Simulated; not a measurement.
# Geometry relaxation of Sn$_{8}$HO$_{17}$ (part 5 of 5)

The same run, continued: Sn$_{8}$HO$_{17}$ (slab, 26 atoms in the cell); DFT PBE, scalar-relativistic, plane waves, PAW, PAW set soft_1, spin-polarised; cutoff 420 eV, 2×2×1 k-mesh, Gaussian smearing of 0.05 eV, collinear spins. The structure derives from a Materials Project entry. The input holds or restrains some coordinates. It belongs to a series of runs on one base structure; here: end point A relaxed.

### Trajectory as extended XYZ, continued
```
26
Lattice="6.8270 0.0000 0.0000 0.0000 6.4818 0.0000 0.0000 0.0000 17.7265" Properties=species:S:1:pos:R:3:forces:R:3 step=55 energy=-57842.31671
Sn    3.4135    1.6204    1.0000    0.2938  -0.0163  -0.5667
Sn    0.0000    0.0000    1.0000   -0.6180  -0.0502  -0.1603
O     6.7316   -0.0292    3.0771   -0.0013   0.0014  -0.0017
O     2.0648    1.6232    4.3087    0.0134  -0.0106  -0.0113
O     1.3198    1.6204    1.0996    0.1964   0.1401  -0.2530
O     3.4916    0.0000    2.3212   -0.0125  -0.2285   0.7722
Sn    6.8079    1.5700    4.4642    0.0116  -0.0281  -0.0154
Sn    3.3932    0.0124    4.4134   -0.0152   0.0130  -0.0069
O     3.3050    0.4281    6.6110    0.0024   0.0097   0.0140
O     3.6194    1.6006    7.2137    0.0023  -0.0227   0.0005
O     4.7110    1.6269    4.4114    0.0081   0.0152   0.0124
O    -0.0064    0.0250    5.7577   -0.0017  -0.0043  -0.0316
Sn    3.4135    4.8613    1.0000    0.3117   0.0164  -0.6768
Sn    0.0000    3.2409    1.0000   -0.4180   0.0565   0.6281
O     6.7797    3.2717    3.2016   -0.0064  -0.0009  -0.0307
O     2.0974    4.8537    4.5423   -0.0127   0.0071  -0.0087
O     1.3198    4.8613    1.0996    0.2324  -0.1405  -0.2875
O     3.4916    3.2409    2.3212    0.0215   0.2170   0.5593
Sn    6.8000    4.9164    4.5262   -0.0071   0.0279  -0.0028
Sn    3.3814    3.2216    4.3945   -0.0201  -0.0106   0.0118
O     3.3778    2.8085    6.6084    0.0254   0.0162  -0.0183
O     5.0499    4.7951    9.1290   -0.0508   0.0673   0.0265
O     4.6714    4.8446    4.6295    0.0341  -0.0068   0.0043
O     0.0712    3.2252    5.8382   -0.0290  -0.0180   0.0218
O     5.7951    3.8753    8.8460    0.0468  -0.0575  -0.0304
H     6.3064    3.2171    6.6110   -0.0070   0.0074   0.0512
26
Lattice="6.8270 0.0000 0.0000 0.0000 6.4818 0.0000 0.0000 0.0000 17.7265" Properties=species:S:1:pos:R:3:forces:R:3 step=58 energy=-57842.31934
Sn    3.4135    1.6204    1.0000    0.2962  -0.0131  -0.5696
Sn    0.0000    0.0000    1.0000   -0.6207  -0.0510  -0.1690
O     6.7311   -0.0294    3.0761    0.0040  -0.0026   0.0032
O     2.0636    1.6251    4.3146   -0.0022  -0.0007  -0.0042
O     1.3198    1.6204    1.0996    0.1986   0.1411  -0.2499
O     3.4916    0.0000    2.3212   -0.0239  -0.2258   0.7647
Sn    6.8050    1.5695    4.4632    0.0059  -0.0061  -0.0074
Sn    3.3908    0.0137    4.4118   -0.0051  -0.0115   0.0041
O     3.3057    0.4344    6.6129    0.0070   0.0273  -0.0023
O     3.6460    1.6009    7.2107    0.0024  -0.0293   0.0153
O     4.7097    1.6260    4.4054   -0.0004   0.0007   0.0022
O    -0.0077    0.0244    5.7540   -0.0026   0.0033   0.0135
Sn    3.4135    4.8613    1.0000    0.3101   0.0132  -0.6771
Sn    0.0000    3.2409    1.0000   -0.4178   0.0567   0.6193
O     6.7790    3.2712    3.2006   -0.0018  -0.0012  -0.0031
O     2.0949    4.8537    4.5412   -0.0006   0.0033   0.0032
O     1.3198    4.8613    1.0996    0.2333  -0.1422  -0.2874
O     3.4916    3.2409    2.3212    0.0157   0.2169   0.5659
Sn    6.7970    4.9155    4.5265    0.0019   0.0052  -0.0149
Sn    3.3811    3.2219    4.3955   -0.0007   0.0105  -0.0051
O     3.4203    2.8147    6.6069   -0.0077   0.0029  -0.0120
O     5.0276    4.9764    9.1419   -0.0092   0.0134   0.0006
O     4.6703    4.8463    4.6278    0.0068  -0.0026  -0.0007
O     0.0543    3.2242    5.8417   -0.0066   0.0072   0.0250
O     5.7574    4.0616    8.8051    0.0106  -0.0094  -0.0022
H     6.2924    3.2261    6.6179    0.0068  -0.0063  -0.0122
```

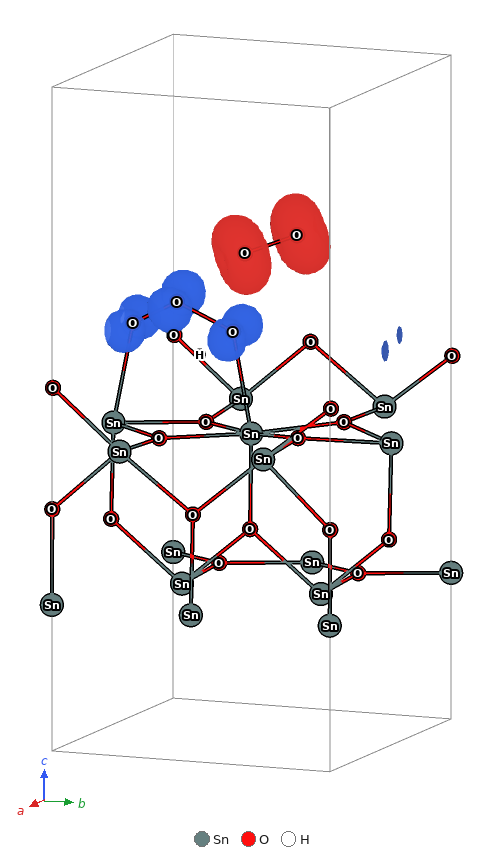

*Isosurfaces of the spin density (up minus down) at +0.1 (red) and −0.1 e/Å³ (blue), seen slightly off an axis. Sticks mark near contacts.*

The cell of the calculation (26 atoms) carries 1.0 μB net. The plotted fields are those of the smooth pseudo-waves, so they aren't physical inside the PAW spheres.

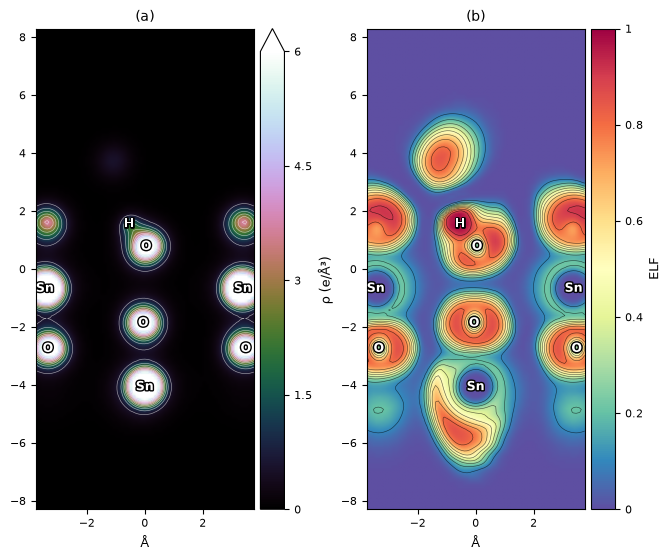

*(a) valence electron density; (b) ELF on the (010) plane of the calculation cell, a cut from vacuum to vacuum.*

Atoms in the plane: Sn, O and H. O–H (0.97 Å): ρ is about 3.6 e/Å³ halfway; the ELF climbs to about 1 towards the hydrogen, as it does in any bond to H (a covalent bond by its length). Sn–O (2.08 Å): the density is about 0.6 e/Å³ at the midpoint; the ELF is about 0.25 at the midpoint. The density dies away to nearly zero in the vacuum.

### Key numbers

```csv
quantity,value
outcome,converged under the restraints of the input
electrons treated,215
free energy,−57842.3193 eV
Fermi energy,0.830 eV
gap on the k-point mesh,0.54 eV
net moment of the cell,1.00 μB
integrated absolute moment,3.10 μB
final volume,784.43 Å³
"largest force (length of the vector) at the end, held atoms and coordinates included",0.798 eV/Å
wall time,21 min (CPU time 83 min)
peak memory,3.1 GiB
```

### Remarks

The electronic state found may not be the lowest one. Notes on the run: the exchange-correlation potential is rough where the density is thin.

Hardware: 4 threads of Arm Neoverse V2. The host was shared, and the program was a development build.
